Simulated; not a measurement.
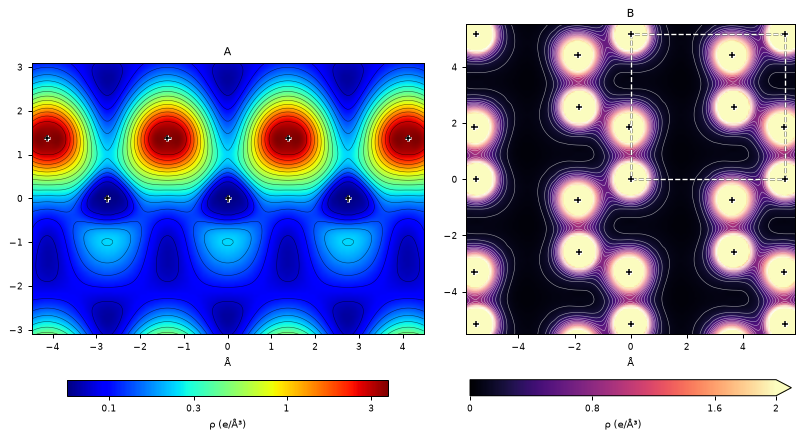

The valence electron density of 2 systems, each on a plane through atoms (crosses mark nuclei in the plane).

Computed with DFT PBE, scalar-relativistic, plane waves, PAW.

System 1: AlN, the (100) plane of the conventional cell. Space group I-4m2; a cell that goes back to a database of computed crystals (as listed there, or changed since), not necessarily the ambient phase.

```yaml
crystal:
  lattice:
    - [1.94582, 1.94582, 0.00000]
    - [-1.94582, 1.94582, 0.00000]
    - [0.00000, 0.00000, 5.50276]
  atoms:
    - { symbol: Al, position: [0.00000, 0.00000, 0.00000] }
    - { symbol: Al, position: [0.50000, 0.50000, 0.50000] }
    - { symbol: N, position: [0.00000, 0.50000, 0.25000] }
    - { symbol: N, position: [0.50000, 0.00000, 0.75000] }
```

System 2: GaN, the (010) plane of the conventional cell. Space group Cm; changed on purpose from its base cell (all Ga atoms moved -0.100 Å, as atom 1 towards its neighbour atom 2 (Ga) at 3.169 A); not relaxed (largest force 1.5 eV/Å); computed pressure about 9 GPa in this cell.

```cif
data_structure
_symmetry_space_group_name_H-M 'P 1'
_symmetry_Int_Tables_number 1
_cell_length_a 5.5079
_cell_length_b 3.1800
_cell_length_c 5.1660
_cell_angle_alpha 90.000
_cell_angle_beta 90.000
_cell_angle_gamma 90.000
_cell_volume 90.48
loop_
_atom_site_label
_atom_site_type_symbol
_atom_site_fract_x
_atom_site_fract_y
_atom_site_fract_z
_atom_site_occupancy
Ga1 Ga 0.17719 0.50000 0.01578 1
Ga2 Ga 0.67719 0.00000 0.01578 1
Ga3 Ga 0.34385 0.00000 0.51578 1
Ga4 Ga 0.84385 0.50000 0.51578 1
N1 N 0.16667 0.50000 0.37500 1
N2 N 0.66667 0.00000 0.37500 1
N3 N 0.33333 0.00000 0.87500 1
N4 N 0.83333 0.50000 0.87500 1
```

Q: Match each panel to its system.

A: Panel A is system 1, AlN: the plane holds Al and N. Al–N (1.95 Å): ρ is about 0.62 e/Å³ halfway. Panel B is system 2, GaN: the plane holds Ga and N. Ga–N (1.86 Å): ρ is about 0.93 e/Å³ halfway.

Run times: of two timed runs behind this (PBE single point; inputs of 2 to 4 atoms), the shorter took 1.3 s of wall time and the longer 14 s, on one thread of Intel Xeon 6975P-C (Granite Rapids). Launch command: `dft run input.yaml --threads 1 --pin off --max-ram 2560MiB --backend cpu --events-out ev --progress --plain --runs-dir out`. The hosts were shared, so the times are rough. The program was a development build.
